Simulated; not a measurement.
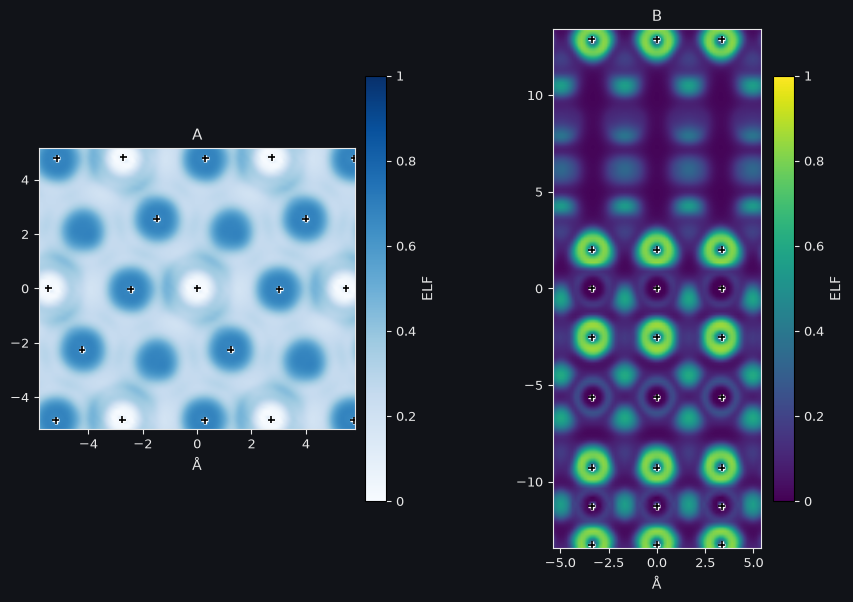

The electron localisation function of 2 systems, each on a plane through atoms (crosses mark nuclei in the plane).

All numbers below come from an electronic-structure code, DFT PBEsol, scalar-relativistic, plane waves, PAW.

System 1: ZnInGaO₄, the (010) plane of the conventional cell. Space group R3m; a cell that goes back to a database of computed crystals (as listed there, or changed since), not necessarily the ambient phase; computed pressure about −7 GPa in this cell.

```
CELL_PARAMETERS angstrom
3.36065 0.00000 0.00000
-1.68033 2.91041 0.00000
0.00000 0.00000 26.14022
ATOMIC_POSITIONS crystal
Zn 0.00000 0.00000 0.21838
Zn 0.66667 0.33333 0.55172
Zn 0.33333 0.66667 0.88505
In 0.00000 0.00000 0.00277
In 0.66667 0.33333 0.33610
In 0.33333 0.66667 0.66943
Ga 0.66667 0.33333 0.12037
Ga 0.33333 0.66667 0.45370
Ga 0.00000 0.00000 0.78703
O 0.00000 0.00000 0.29514
O 0.66667 0.33333 0.62848
O 0.33333 0.66667 0.96181
O 0.66667 0.33333 0.04469
O 0.33333 0.66667 0.37802
O 0.00000 0.00000 0.71136
O 0.00000 0.00000 0.12172
O 0.66667 0.33333 0.45505
O 0.33333 0.66667 0.78838
O 0.66667 0.33333 0.19693
O 0.33333 0.66667 0.53027
O 0.00000 0.00000 0.86360
```

System 2: GePt₃, the (110) plane of the conventional cell. Space group C2/m; a cell that goes back to a database of computed crystals (as listed there, or changed since), not necessarily the ambient phase.

```xyz
16
Lattice="7.8334 0.0000 0.1019 0.0000 7.8246 0.0000 -3.8567 0.0000 3.8850" Properties=species:S:1:pos:R:3 pbc="T T T"
Ge    0.1935    0.0000    1.9623
Ge    4.1102    3.9123    2.0133
Ge   -0.1335    3.9123    1.9736
Ge    3.7832    0.0000    2.0246
Pt   -1.9283    5.7490    1.9425
Pt    1.9883    1.8367    1.9934
Pt   -1.9283    2.0756    1.9425
Pt    1.9883    5.9879    1.9934
Pt    1.5500    3.9123    0.1978
Pt    5.4667    0.0000    0.2488
Pt   -1.4900    0.0000    3.7381
Pt    2.4267    3.9123    3.7891
Pt    0.0000    1.5552    0.0000
Pt    3.9167    5.4675    0.0510
Pt    0.0000    6.2694    0.0000
Pt    3.9167    2.3571    0.0510
```

### Which map belongs to which system?

Panel A is system 2, GePt₃: the plane holds Ge and Pt. Ge–Pt (2.45 Å): the ELF is about 0.45 at the midpoint. Panel B is system 1, ZnInGaO₄: the plane holds Zn, In, Ga and O. Zn–O (2.01 Å): the ELF peaks at about 0.85 in the valence shell of O, 0.6 Å from its nucleus, and is about 0.25 at the midpoint (no shared electron pair shows on this line).

One of the runs behind this, the PBEsol single point (7 atoms in its input), took 49 s on 2 threads of Arm Neoverse V1, with a peak memory of 0.7 GiB. Launch command: `dft run input.yaml --threads 2 --pin off --max-ram 5120MiB --backend cpu --events-out ev --progress --plain --runs-dir out`. The host was shared with other jobs. The program was a development build.
